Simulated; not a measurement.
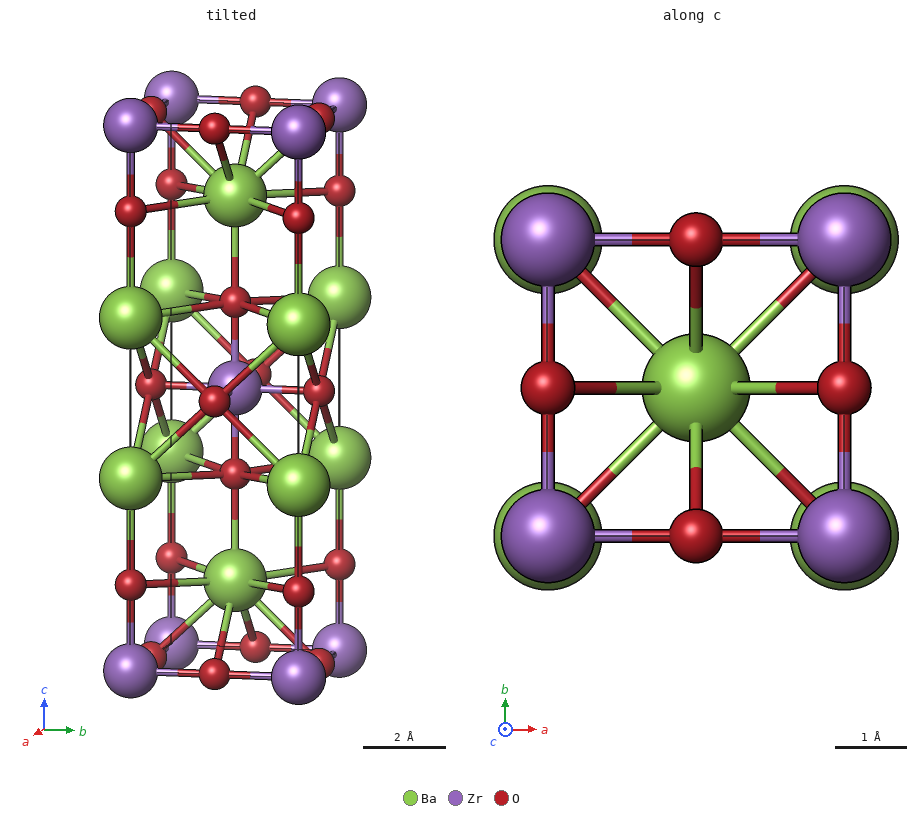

Ball-and-stick representation of a periodic structure, projected slightly off an axis and along the c axis. The parallelepiped is the conventional unit cell. Cell: a = 4.22 Å, b = 4.22 Å, c = 13.51 Å, α = 90.00°, β = 90.00°, γ = 90.00°.

The initial geometry was a structure as deposited in the Crystallography Open Database. Earlier steps of the study may have refined or changed the cell and positions. An electronic-structure calculation with the program was run on it.

**Give a description of the structure.**

Chemical formula Ba₂ZrO₄. The lattice is body-centred tetragonal and the space group I4/mmm (No. 139). In terms of structure types, this is K₂NiF₄ type. With Z = 2, the cell contains 4 Ba, 2 Zr, 8 O. Ba bonds to nine O at about 2.6 to 3.0 Å. Zr is surrounded by six O in an octahedral arrangement at about 2.1 Å. O takes two kinds of site: 4e with five Ba and one Zr in a distorted octahedral arrangement (about 2.6 to 3.0 Å to Ba, 2.1 Å to Zr); 4c with four Ba and two Zr in a distorted octahedral arrangement (about 2.9 Å to Ba, 2.1 Å to Zr). With all bonds counted the structure is a three-dimensional framework. Leaving out the bonds to Ba, what remains is ZrO4 layers parallel to (001).

Computational set-up: DFT PBE, scalar-relativistic, plane waves, PAW, plane waves up to 420 eV, k-points about 0.26 Å⁻¹ apart, Gaussian smearing of 0.02 eV, no spin polarisation.

**Is it conducting or gapped at this level?**

An insulator at this level, with a gap of 3.08 eV, indirect.

**Give the Bader charge of each element.**

Ba +1.50 e; Zr +2.52 e; O -1.38 e.

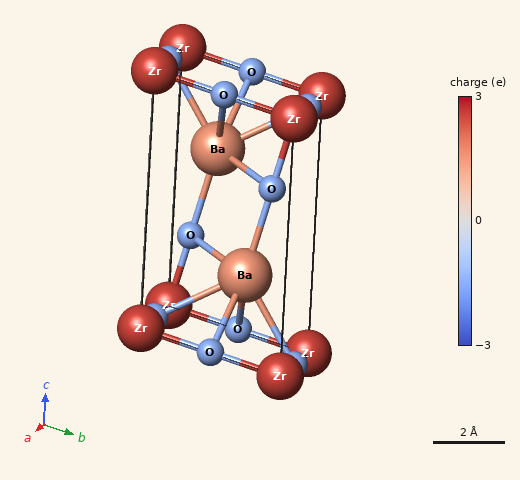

The atoms coloured by those charges. The run's cell of 7 atoms is drawn in a reduced setting, so axes and origin can differ from the first picture.

**Is this an equilibrium geometry for the method given?**

Yes. All forces vanish to within 0.01 eV/Å. The pressure is 0.0 GPa, close to zero.

Cost: a run of the PBE single point behind this (7 atoms in its input) took 3.4 min (wall time) on one thread of Intel Xeon Platinum 8259CL (Skylake/Cascade Lake), with a peak memory of 0.8 GiB. The command was `dft run input.yaml --threads 1 --pin off --max-ram 2560MiB --backend cpu --events-out ev --progress --plain --runs-dir out`. The host was shared, so the time is rough. The program was a development build.
